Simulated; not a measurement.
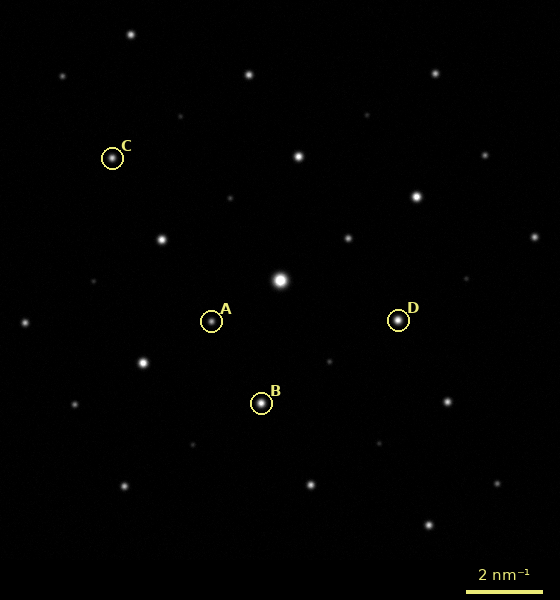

Kinematic zone-axis pattern, calculated for 200 keV electrons with B = 0.8 Å². The zone axis points towards the electron source and the pattern is seen from the source side.

The sample is BaSbPt, space group P-6m2 (No. 187), a = 4.572 Å, c = 4.734 Å (hexagonal axes). Structure: the end point of a relaxation with DFT PBEsol, scalar-relativistic, plane waves, PAW.

Spot A is indexed 0 0 -1 and spot B 0 1 -1.

Question: What are the indices of the remaining marked spots?

Answer: C = 3A − 2B = 0 -2 -1 (d = 1.826 Å). D = −2A + B = 0 1 1 (d = 3.037 Å).

Question: Give [uvw].

Answer: The cross product of A and B is parallel to [100]; every spot obeys hu + kv + lw = 0.

Question: What are the spacings of A and B and the angle between them?

Answer: d(A) = 4.734 Å, d(B) = 3.037 Å, and the angle is 50.1°.

Timing: the PBEsol cell relaxation behind this (3 atoms in its input) needed 16 s of wall time on 8 threads (processor not recorded). The program was a development build.
